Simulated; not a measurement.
## PIr2 (Fm-3m): the states at the Fermi level

The calculation's input:

```yaml
crystal:
  lattice:
    - [0.0, 2.7675, 2.7675]
    - [2.7675, 0.0, 2.7675]
    - [2.7675, 2.7675, 0.0]
  atoms:
    - { symbol: P, position: [0.0, 0.0, 0.0] }
    - { symbol: Ir, position: [0.25, 0.25, 0.25] }
    - { symbol: Ir, position: [0.75, 0.75, 0.75] }
basis:
  ecutwfc: 420
kpoints:
  mp_grid: { grid: [12, 12, 12] }
hamiltonian:
  xc: pbe
scf:
  occupations: { method: gaussian, width: 0.05 }
output:
  forces: true
  eigenvalues: true
  eigenstates:
    nscf_kmesh: { grid: [34, 34, 34] }
    top_band: c6
    de_dk: true
    localisation: true
  stress: true
checkpoint:
  write: ck
  compress: false
  write_wavefunctions: false
  write_every: 100000
```

Command:

```sh
dft run input.yaml --threads 1 --pin off --max-ram 3072MiB --backend cpu --events-out ev --progress --plain --runs-dir out
```

These are results of an electronic-structure code, DFT PBE, scalar-relativistic, plane waves, PAW; levels and slopes on a dense k mesh at the converged density, not measurements. No spin polarisation. The levels come from a k mesh of 34×34×34 points. Cell and positions as given, without relaxation (residual pressure 8 GPa).

Part 1: The sheets

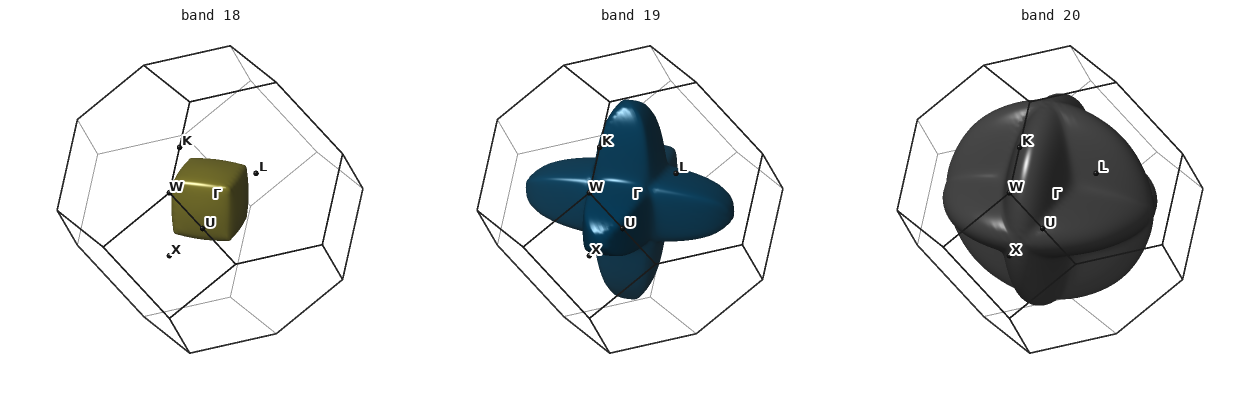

Fermi surface of this crystal. Each panel holds one band. The brighter face of a sheet looks towards empty states.

**Summarise the topology of this Fermi surface.**

Three bands cross the Fermi level; this is a three-dimensional metal.

Band 18: one hole pocket centred at Γ (2.6 % of the zone).
Band 19: one hole pocket centred at Γ (14 % of the zone).
Band 20: one hole pocket centred at Γ (33 % of the zone).

Part 2: Speeds

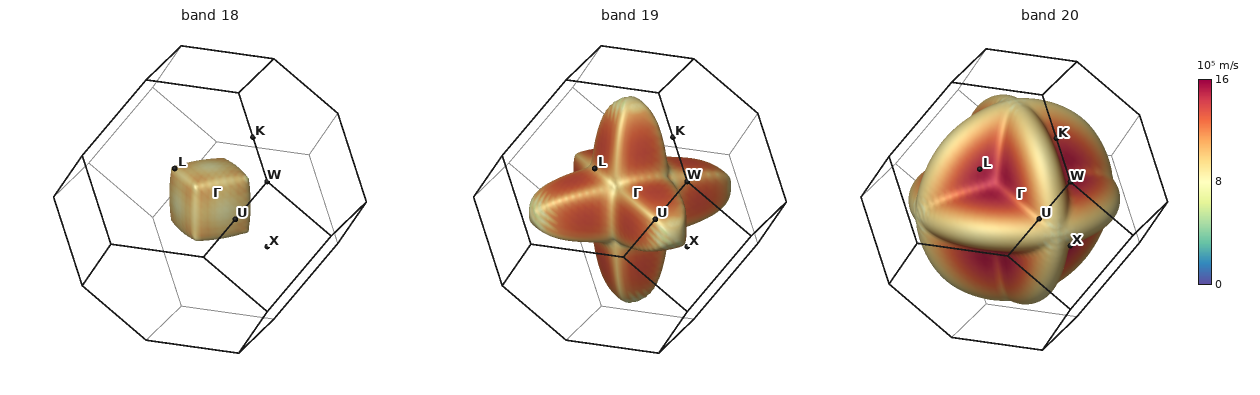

Fermi surface of this crystal, coloured by the Fermi speed.

**How fast are the electrons on each sheet?**

Band 18: 8.8 to 10 × 10⁵ m/s over most of the sheet, 9.5 × 10⁵ m/s on average over states. Band 19: 8.7 to 13 × 10⁵ m/s over most of the sheet, 11 × 10⁵ m/s on average over states. Band 20: 8.7 to 15 × 10⁵ m/s over most of the sheet, 11 × 10⁵ m/s on average over states.

**Which of these bands adds most to the density of states at the Fermi level?**

Band 20, with 0.44 of 0.78 states/eV per cell.

Part 3: Cuts and bands

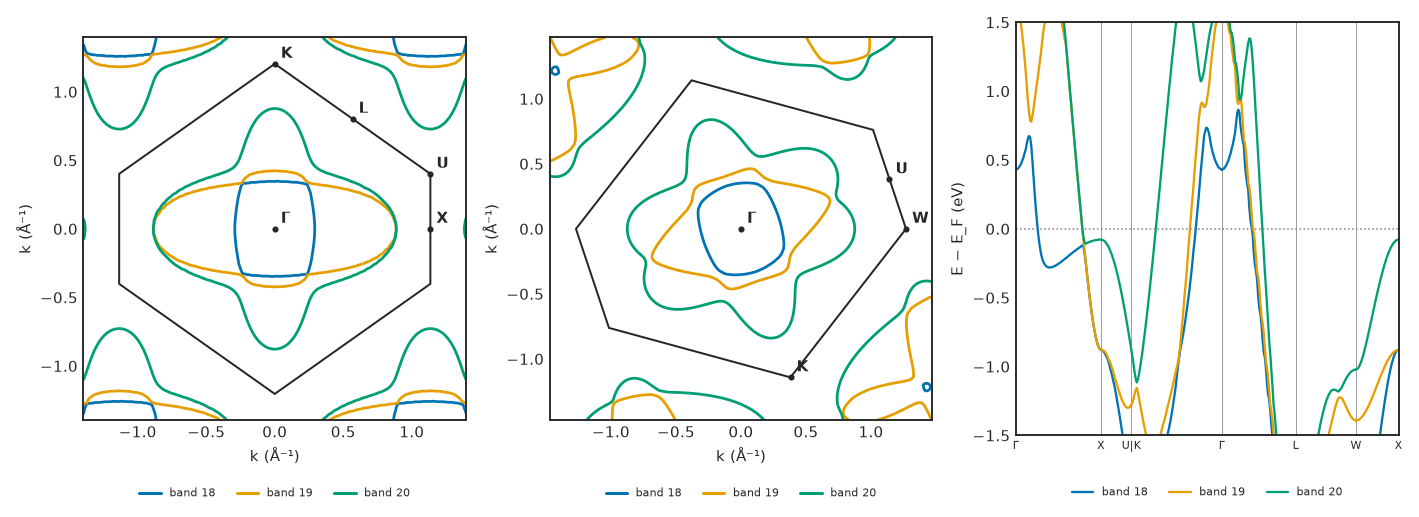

This crystal: cuts through the Fermi surface in the plane through Γ, X and L and the plane through Γ, W and U, and the bands that cross the Fermi level.

**Give each band's level at the labelled points, in eV from the Fermi level.**

| band | Γ | X | L |
| --- | --- | --- | --- |
| band 18 | +0.43 | −0.88 | below |
| band 19 | above | −0.88 | below |
| band 20 | above | −0.08 | below |

Negative values are filled states; "above" and "below" lie outside the plotted window.

Part 4: Weight on the atoms

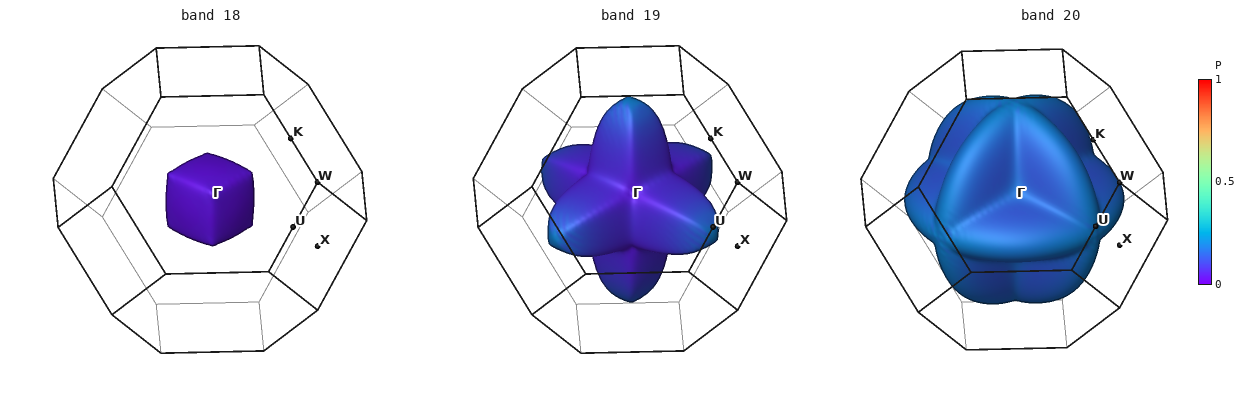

Fermi surface of this crystal, coloured by the weight of the states on P (Voronoi cells).

**On which elements do the states at the Fermi level lie?**

Band 18: almost wholly on Ir; P holds 3 %. Band 19: Ir (91 %) and P (9 %). Band 20: Ir (83 %) and P (17 %).

Part 5: Quantum oscillations

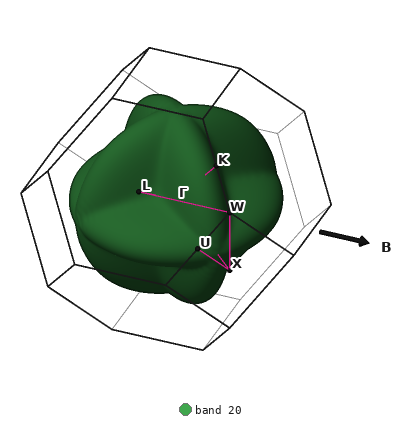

A band of this crystal with a closed pocket at the Fermi level (other bands may have more); the arrow B points along ⟨110⟩. One band is drawn. The brighter face of a sheet looks towards empty states. Conventional cell: a = 5.54 Å, b = 5.54 Å, c = 5.54 Å, α = 90.00°, β = 90.00°, γ = 90.00°.

**Estimate the largest cross-section normal to ⟨110⟩, and the quantum-oscillation frequency for a field along ⟨110⟩, of the pocket of band 20 at Γ.**

The hole pocket of band 20 at Γ: about 1.7 Å⁻², so F = ħA/2πe ≈ 18 kT; it holds 0.67 holes per cell.

Spin-orbit coupling is left out; with Ir it can split, shift or remove sheets. Necks and pockets thinner than about two mesh steps aren't resolved, so separate pockets may in truth be joined.

Time for the whole run: 47 s on 1 thread of Arm Neoverse V2, on a shared host, peak memory 0.72 GiB.
